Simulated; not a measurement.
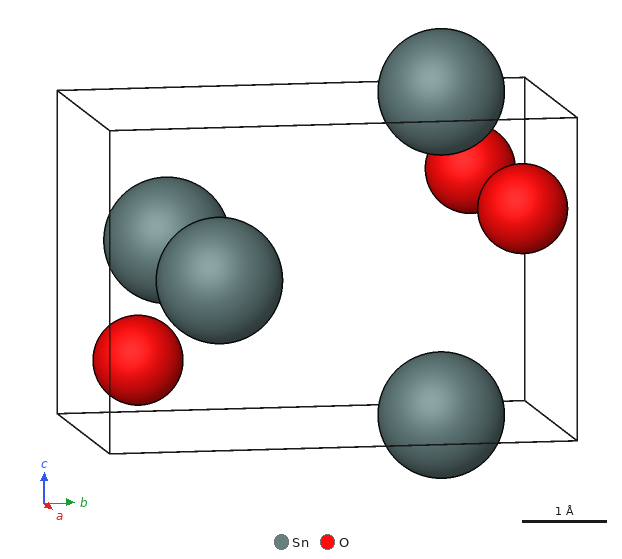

View slightly off an axis, drawn as a spheres-only model. Thin lines show the simulation cell, with boundary atoms drawn in all their periodic places.

Input used:
```yaml
crystal:
  lattice:
    - [3.3456675442, 0.0, 0.0]
    - [0.0, 5.7118506765, 0.0]
    - [0.0, 0.0, 3.9213719742]
  atoms:
    - { symbol: Sn, position: [0.0, 0.234737235, 0.5269391839] }
    - { symbol: Sn, position: [0.5, 0.765262765, 0.0269391839] }
    - { symbol: O, position: [0.0, 0.883358093, 0.7230618161] }
    - { symbol: O, position: [0.5, 0.116641907, 0.2230618161] }
basis:
  ecutwfc: 420
kpoints:
  mp_grid: { grid: [8, 6, 6] }
  band_path:
    path:
      - [[0.0, 0.0, 0.0], [0.5, 0.0, 0.0], [0.5, 0.5, 0.0], [0.0, 0.5, 0.0], [0.0, 0.0, 0.0], [0.0, 0.0, 0.5], [0.5, 0.0, 0.5], [0.5, 0.5, 0.5], [0.0, 0.5, 0.5], [0.0, 0.0, 0.5]]
      - [[0.5, 0.0, 0.0], [0.5, 0.0, 0.5]]
      - [[0.0, 0.5, 0.0], [0.0, 0.5, 0.5]]
      - [[0.5, 0.5, 0.0], [0.5, 0.5, 0.5]]
    npoints: 14
hamiltonian:
  xc: lda
scf:
  occupations: { method: gaussian, width: 0.02 }
  n_extra_bands: 10
output:
  forces: true
  stress: true
  eigenvalues: true
  populations: true
  dos: { projected: true, de: 0.02, nscf_kmesh: { grid: [12, 9, 9] } }
  bader: true
```
Run as:
```sh
dft run input.yaml --threads 1 --pin off --max-ram 2560MiB --backend cpu --events-out ev --progress --plain --runs-dir out
```

Method used: DFT LDA, scalar-relativistic, plane waves, PAW. It ran with a basis cut at 420 eV, k-grid 8×6×6, Gaussian smearing of 0.02 eV, no spin polarisation.

Question: State the Bader charges by element.

Answer: Sn +1.23 e; O -1.23 e.

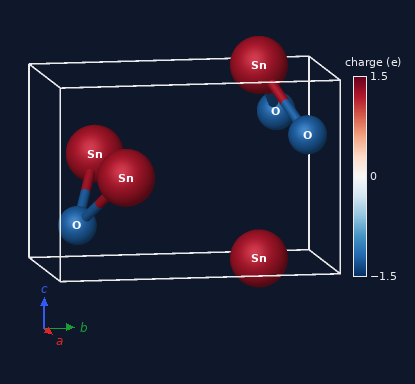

The atoms coloured by those charges.

The cell started as a structure listed in the Materials Project. Earlier steps of the study may have refined or changed the cell and positions. An electronic-structure calculation with the program was run on it.

At this level of theory the cell isn't at rest (stretched, at -5 GPa and forces up to 0.6 eV/Å), so its distances can differ from those at equilibrium, the more so the softer the solid.

Timing: the LDA single point behind this (4 atoms in its input) needed 3.6 min of wall time on one thread of Intel Xeon at 2.5 GHz (Skylake/Cascade Lake), with a peak memory of 0.51 GiB. The host was shared with other jobs. The program was a development build.
